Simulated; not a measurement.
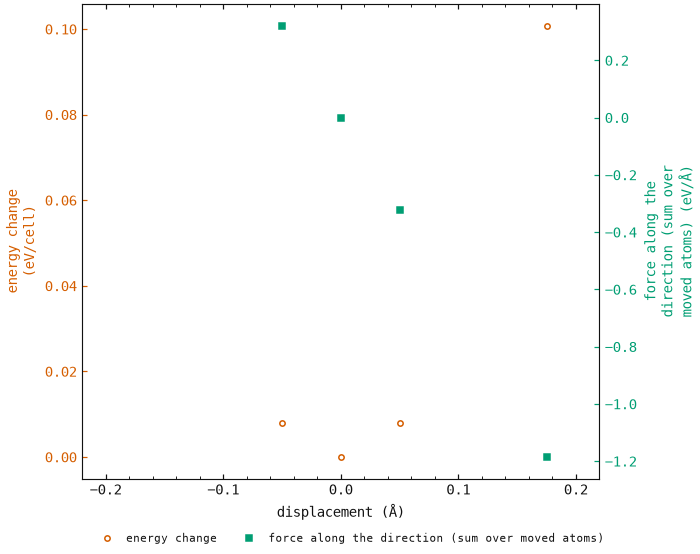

The plot gives the computed energy change and force along the direction (sum over moved atoms) against displacement for AlRh, space group Pm-3m (No. 221).

The given structure:
```xyz
2
Lattice="2.9773 0.0000 0.0000 0.0000 2.9773 0.0000 0.0000 0.0000 2.9773" Properties=species:S:1:pos:R:3 pbc="T T T"
Al    0.0000    0.0000    0.0000
Rh    1.4887    1.4887    1.4887
```

Calculation: all atoms of one element of a crystal moved along a line, all else fixed, by plane-wave density functional theory with PAW datasets, free energies less that of the undisturbed cell; scalar-relativistic. Level: PBEsol, no spin polarisation.

- wave cutoff: 420 eV
- k mesh: 16×16×16
- occupations: Gaussian
- smearing width: 0.15 eV
- k shift: (0, 0, 0) (mesh steps)
- start: as given
- moved element: Rh
- direction: (0.7071, −0.7071, 0) (Cartesian unit vector)

The points at displacement −0.15, −0.05, 0.1 and 0.2 follow from computed ones by symmetry.

The points at displacement −0.200 Å, −0.150 Å, −0.100 Å, 0.100 Å, 0.150 Å and 0.200 Å are left out of the plot. What values does the calculation give there?

```tsv
displacement (Å)	energy change (eV/cell)	force along the direction (sum over moved atoms) (eV/Å)
-0.200	0.1328	1.38
-0.150	0.0735	1.00
-0.100	0.0323	0.65
0.100	0.0323	-0.65
0.150	0.0735	-1.00
0.200	0.1328	-1.38
```

Limits of the calculation: reference crystal is not relaxed.

Time and hardware: 6 of the runs behind this (PBEsol single point; inputs of 2 atoms) needed 3.3 to 20 s of wall time each (median 20 s), on one thread (processor not recorded). Launch command: `dft run input.yaml --threads 1 --pin off --max-ram 1228MiB --backend cpu --events-out ev --progress --plain --runs-dir out`. The program was a development build.
